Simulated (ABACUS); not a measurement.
Run report: KBr, single-point calculation at one volume of an equation of state (part 2 of 2)

The same run, continued: KBr (Pm-3m, 2 atoms in the cell); Kohn-Sham DFT of a periodic cell, PBE, PseudoDojo NC SR 0.4.1 PBE standard, no spin polarisation (ABACUS 3.10.1); cutoff 1006.82 eV, 7×7×7 k-mesh, fermi-dirac of 0.05 eV. The structure derives from a Materials Project entry. It belongs to a series of runs on one base structure; here: volume scaled by 0.96.

Geometry of the input (Å; fractional positions):
```
3.9889  0.0000  0.0000
0.0000  3.9889  0.0000
0.0000  0.0000  3.9889
Br 0.5000  0.5000  0.5000
K  0.0000  0.0000  0.0000
```

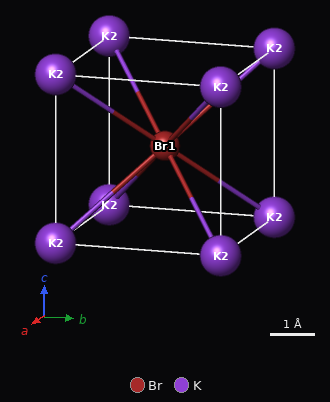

**Figure 1.** The input geometry (ball-and-stick view of the cell of the calculation, seen slightly off an axis; atoms are numbered from 1 in the order of the input).

Output, continued:
```
 PW ALGORITHM --------------- ION=   1  ELEC=   1--------------------------------
 Notice: Threshold on eigenvalues was too large.
 hsover_error=0.16 > DRHO=0.0493915
 Origin diag ethr = 0.01
 New diag ethr = 0.000308697

 Density error is 0.0465696058794
                          Error Threshold = 0.000308697105035
----------------------------------------------------------
     Energy           Rydberg                 eV
----------------------------------------------------------
 E_KohnSham     -91.8164012641       -1249.2262270459
 E_Harris       -91.8907828719       -1250.2382407391
 E_Fermi        0.2464827429         3.3535697615
----------------------------------------------------------

 PW ALGORITHM --------------- ION=   1  ELEC=   2--------------------------------

 Density error is 0.00270499587833
                          Error Threshold = 0.000291060036746
----------------------------------------------------------
     Energy           Rydberg                 eV
----------------------------------------------------------
 E_KohnSham     -91.8254330347       -1249.3491105888
 E_Harris       -91.8940243316       -1250.2823430608
 E_Fermi        0.3914052684         5.3253418781
----------------------------------------------------------

 PW ALGORITHM --------------- ION=   1  ELEC=   3--------------------------------

 Density error is 0.000445245295414
                          Error Threshold = 1.69062242396e-05
----------------------------------------------------------
     Energy           Rydberg                 eV
----------------------------------------------------------
 E_KohnSham     -91.8257331637       -1249.3531940534
 E_Harris       -91.8372951638       -1249.5105031350
 E_Fermi        0.3889654338         5.2921462249
----------------------------------------------------------

 PW ALGORITHM --------------- ION=   1  ELEC=   4--------------------------------

 Density error is 2.54660465917e-06
                          Error Threshold = 2.78278309634e-06
----------------------------------------------------------
     Energy           Rydberg                 eV
----------------------------------------------------------
 E_KohnSham     -91.8257831138       -1249.3538736594
 E_Harris       -91.8300585523       -1249.4120439848
 E_Fermi        0.3865117283         5.2587618493
----------------------------------------------------------

 PW ALGORITHM --------------- ION=   1  ELEC=   5--------------------------------

 Density error is 3.53332312254e-07
                          Error Threshold = 1.59162791198e-08
----------------------------------------------------------
     Energy           Rydberg                 eV
----------------------------------------------------------
 E_KohnSham     -91.8257857559       -1249.3539096070
 E_Harris       -91.8265429455       -1249.3642117007
 E_Fermi        0.3863318052         5.2563138688
----------------------------------------------------------

 PW ALGORITHM --------------- ION=   1  ELEC=   6--------------------------------

 Density error is 1.6709115274e-08
                          Error Threshold = 2.20832695159e-09
----------------------------------------------------------
     Energy           Rydberg                 eV
----------------------------------------------------------
 E_KohnSham     -91.8257859078       -1249.3539116747
 E_Harris       -91.8253451794       -1249.3479152573
 E_Fermi        0.3862709308         5.2554856303
----------------------------------------------------------

 PW ALGORITHM --------------- ION=   1  ELEC=   7--------------------------------

 Density error is 3.59417141582e-10
                          Error Threshold = 1.04431970462e-10
----------------------------------------------------------
     Energy           Rydberg                 eV
----------------------------------------------------------
 E_KohnSham     -91.8257859130       -1249.3539117447
 E_KS(sigma->0) -91.8257859130       -1249.3539117447
 E_Harris       -91.8257679964       -1249.3536679776
 E_band         -8.6687247217        -117.9440506083
 E_one_elec     -23.0573808578       -313.7117606225
 E_Hartree      16.8248360213        228.9136378052
 E_xc           -23.2553663585       -316.4054915525
 E_Ewald        -62.3378747180       -848.1502973748
 E_entropy(-TS) -0.0000000000        -0.0000000000
 E_descf        0.0000000000         0.0000000000
 E_exx          0.0000000000         0.0000000000
 E_Fermi        0.3862973943         5.2558456854
----------------------------------------------------------

 charge density convergence is achieved
 final etot is -1249.3539117 eV
 EFERMI = 5.2558456854 eV

 STATE ENERGY(eV) AND OCCUPATIONS    NSPIN == 1
 1/5 kpoint (Cartesian) = 0.0000 0.0000 0.0000 (4625 pws)
       1       -25.9298     0.00583090
       2       -10.1839     0.00583090
       3       -9.35107     0.00583090
       4       -9.35107     0.00583090
       5       -9.35107     0.00583090
       6        2.40486     0.00583090
       7        2.40486     0.00583090
       8        2.40486     0.00583090
       9        6.67071    2.99489e-15
      10        8.48769    4.94623e-31
      11        8.48769    4.94623e-31
      12        12.3756    8.39717e-65

 2/5 kpoint (Cartesian) = 0.035814 0.0000 0.0000 (4613 pws)
       1       -25.9276      0.0349854
       2       -10.2189      0.0349854
       3       -9.34685      0.0349854
       4       -9.34685      0.0349854
       5       -9.31208      0.0349854
       6        1.95690      0.0349854
       7        2.40889      0.0349854
       8        2.40889      0.0349854
       9        7.16206    9.69928e-19
      10        8.64807    1.20061e-31
      11        8.93482    3.87900e-34
      12        12.3158    1.66807e-63

 3/5 kpoint (Cartesian) = 0.071628 0.0000 0.0000 (4613 pws)
       1       -25.9225      0.0349854
       2       -10.2939      0.0349854
       3       -9.33734      0.0349854
       4       -9.33734      0.0349854
       5       -9.22544      0.0349854
       6        1.18167      0.0349854
       7        2.41746      0.0349854
       8        2.41746      0.0349854
       9        8.14877    2.60795e-27
      10        9.10746    1.22790e-35
      11        9.93647    7.73617e-43
      12        12.2671    4.41791e-63

 4/5 kpoint (Cartesian) = 0.10744 0.0000 0.0000 (4620 pws)
       1       -25.9184      0.0349854
       2       -10.3511      0.0349854
       3       -9.32968      0.0349854
       4       -9.32968      0.0349854
       5       -9.15582      0.0349854
       6       0.681866      0.0349854
       7        2.42383      0.0349854
       8        2.42383      0.0349854
       9        9.11758    1.00294e-35
      10        9.71709    6.22275e-41
      11        10.5304    5.36957e-48
      12        11.8089    4.21190e-59

 5/5 kpoint (Cartesian) = 0.035814 0.035814 0.0000 (4625 pws)
       1       -25.9253      0.0699708
       2       -10.2302      0.0699708
       3       -9.38160      0.0699708
       4       -9.34282      0.0699708
       5       -9.26301      0.0699708
       6        1.88367      0.0699708
       7        2.11079      0.0699708
       8        2.42045      0.0699708
       9        7.58363    4.22681e-22
      10        8.91736    1.10009e-33
      11        9.20746    3.32375e-36
      12        11.9876    2.36506e-60

------------------------------------------------------------------------------------------
 TOTAL-FORCE (eV/Angstrom)
------------------------------------------------------------------------------------------
                       Br1         0.0000000000         0.0000000000         0.0000000000
                        K1         0.0000000000         0.0000000000         0.0000000000
------------------------------------------------------------------------------------------

----------------------------------------------------------------
 TOTAL-STRESS (KBAR)
----------------------------------------------------------------
         6.2759306790        -0.0000000000         0.0000000000
        -0.0000000000         6.2759306790         0.0000000000
         0.0000000000         0.0000000000         6.2759306790
----------------------------------------------------------------
 TOTAL-PRESSURE: 6.275931 KBAR

 --------------------------------------------
 !FINAL_ETOT_IS -1249.3539117446885029 eV
 --------------------------------------------
```

Standard output:
```
ABACUS v3.10.1

               Atomic-orbital Based Ab-initio Computation at UStc

%%%%%%%%%%%%%%%%%%%%%%%%%%%%%%%%%%%%%%%%%%%%%%%%%%%%%%%%%%%%%%%%%%%%%%%%%%%%%%%%%%%%%%%%%%%%%%%%%%%%%%%%%
 Warning: the number of valence electrons in pseudopotential > 1 for K: [Ar] 4s1
 Pseudopotentials with additional electrons can yield (more) accurate outcomes, but may be less efficient.
 If you're confident that your chosen pseudopotential is appropriate, you can safely ignore this warning.
%%%%%%%%%%%%%%%%%%%%%%%%%%%%%%%%%%%%%%%%%%%%%%%%%%%%%%%%%%%%%%%%%%%%%%%%%%%%%%%%%%%%%%%%%%%%%%%%%%%%%%%%%

 UNIFORM GRID DIM        : 45 * 45 * 45
 UNIFORM GRID DIM(BIG)   : 45 * 45 * 45
 ---------------------------------------------------------
 Self-consistent calculations for electrons
 ---------------------------------------------------------
 SPIN    KPOINTS         PROCESSORS  THREADS
 1       20              4           4
 ---------------------------------------------------------
 Use plane wave basis
 ---------------------------------------------------------
 ELEMENT NATOM       XC
 Br      1
 K       1
 ---------------------------------------------------------
 Initial plane wave basis and FFT box
 ---------------------------------------------------------
 -------------------------------------------
 SELF-CONSISTENT :
 -------------------------------------------
 START CHARGE      : atomic
 ITER       ETOT/eV          EDIFF/eV         DRHO     TIME/s
 DA1     -1.24922623e+03   0.00000000e+00   4.6570e-02   2.00
 DA2     -1.24934911e+03  -1.22883543e-01   2.7050e-03   1.01
 DA3     -1.24935319e+03  -4.08346459e-03   4.4525e-04   0.72
 DA4     -1.24935387e+03  -6.79605966e-04   2.5466e-06   0.75
 DA5     -1.24935391e+03  -3.59476346e-05   3.5333e-07   0.91
 DA6     -1.24935391e+03  -2.06768924e-06   1.6709e-08   0.95
 DA7     -1.24935391e+03  -6.99811715e-08   3.5942e-10   0.75
----------------------------------------------------------------
 TOTAL-STRESS (KBAR)
----------------------------------------------------------------
         6.2759306790        -0.0000000000         0.0000000000
        -0.0000000000         6.2759306790         0.0000000000
         0.0000000000         0.0000000000         6.2759306790
----------------------------------------------------------------
 TOTAL-PRESSURE: 6.275931 KBAR
```

Results in brief:

| quantity | value |
| --- | --- |
| outcome | converged |
| space group (tolerance 0.01 Å) | Pm-3m (221) |
| electrons treated | 16 |
| free energy | −1249.3539 eV |
| Fermi energy | 5.256 eV |
| gap on the k-point mesh | 4.02 eV |
| pressure | 0.63 GPa |
| largest force (length of the vector) | under 0.001 eV/Å |
| hardware | 4 threads of AMD EPYC (Zen 3), 192 GiB of memory available, shared host |
| wall time | 10 s (CPU time 36 s) |
| peak memory | 0.36 GiB |
